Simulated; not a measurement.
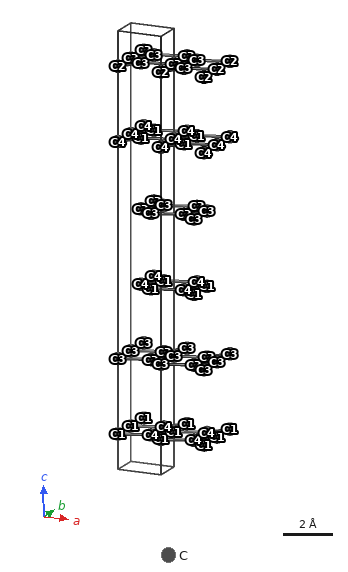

Starting structure of solid C (set up in R-3m). A ball-and-stick model of the conventional cell (3 times the calculation's cell), repeated 2 × 2 × 1 with one cell outlined, seen slightly off an axis. Lengths and directions refer to the drawn axes.

Case: relaxed at 18 GPa.

Computed with an electronic-structure code, DFT LDA, scalar-relativistic, plane waves, PAW.

Input
```yaml
crystal:
  lattice:
    - [1.2159625949, 0.7020363315, 6.1200830941]
    - [-1.2159625949, 0.7020363315, 6.1200830941]
    - [0.0, -1.404072663, 6.1200830941]
  atoms:
    - { symbol: C, position: [0.0806735913, 0.0806735913, 0.0806735913] }
    - { symbol: C, position: [0.9193264087, 0.9193264087, 0.9193264087] }
    - { symbol: C, position: [0.2525570296, 0.2525570296, 0.2525570296] }
    - { symbol: C, position: [0.7474429704, 0.7474429704, 0.7474429704] }
basis:
  ecutwfc: 420
kpoints:
  mp_grid: { grid: [18, 18, 18] }
hamiltonian:
  xc: lda
scf:
  occupations: { method: fixed }
output:
  forces: true
  stress: true
  eigenvalues: true
relax:
  adjacent_minimum: "off"
  f_tol: 0.001
  max_steps: 60
  cell: { stress_tol: 0.02, p_target: 18.0 }
```

Command:
```bash
dft run input.yaml --threads 1 --pin off --max-ram 3072MiB --backend cpu --events-out ev --progress --plain --runs-dir out
```

Where does the relaxation end?

Answer. The atoms keep their places relative to the cell (all moves are under 0.005 Å). The volume changes by −8.4 %, with a = b 2.432 → 2.415 Å (−0.7 %), c 18.360 → 17.042 Å (−7.2 %). Among the contacts that change: C1–C4 1.404 → 1.394 Å. The space group stays R-3m (No. 166). The energy rises by 49.6 meV per atom in 7 accepted moves (11 points after the start). With the target pressure of 18 GPa, the enthalpy E + pV changes by −24.8 meV per atom. The largest force component goes from 0.0039 to under 0.0001 eV/Å. Pressure: 6.99 GPa at the start and 18.00 GPa at the end. The line search rejected the trial step at point 3 of the run, counted from 0. At 3 points the geometry stayed and the basis and grid were re-selected for the new cell (energy shift of 2.2 meV per atom at most each time).

History of the run:

```csv
step,"E − E(0), meV/atom","largest force component, eV/Å","pressure, GPa","volume, Å³/atom",note
0,0.00,0.0039,6.99,7.837,
1,27.39,0.0272,14.53,7.381,
2,49.72,0.0438,18.78,7.154,
3,48.43,0.0672,18.43,7.169,rejected
4,47.40,0.0205,18.36,7.175,
5,44.80,0.0012,18.01,7.198,
6,44.75,0.0003,18.00,7.199,
7,46.94,0.0003,17.57,7.199,"same geometry, new basis"
8,49.36,0.0005,18.00,7.176,
9,49.50,0.0003,17.98,7.176,"same geometry, new basis"
10,49.63,0.0000,18.00,7.174,
11,49.63,0.0000,18.00,7.174,"same geometry, new basis"
```

The end point in the same view:

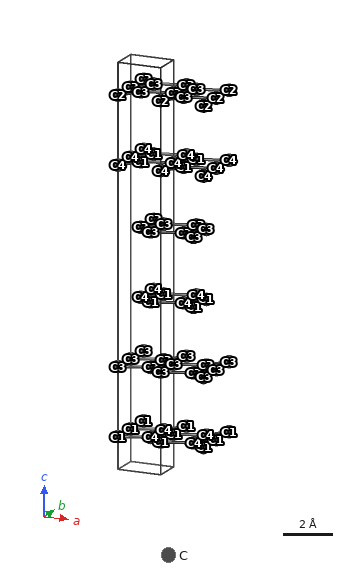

Time and hardware: the LDA cell relaxation behind this (4 atoms in its input) took 2.6 min (wall time) on one thread of Intel Xeon Platinum 8259CL (Skylake/Cascade Lake), with a peak memory of 0.55 GiB. The host was shared, and the program was a development build.
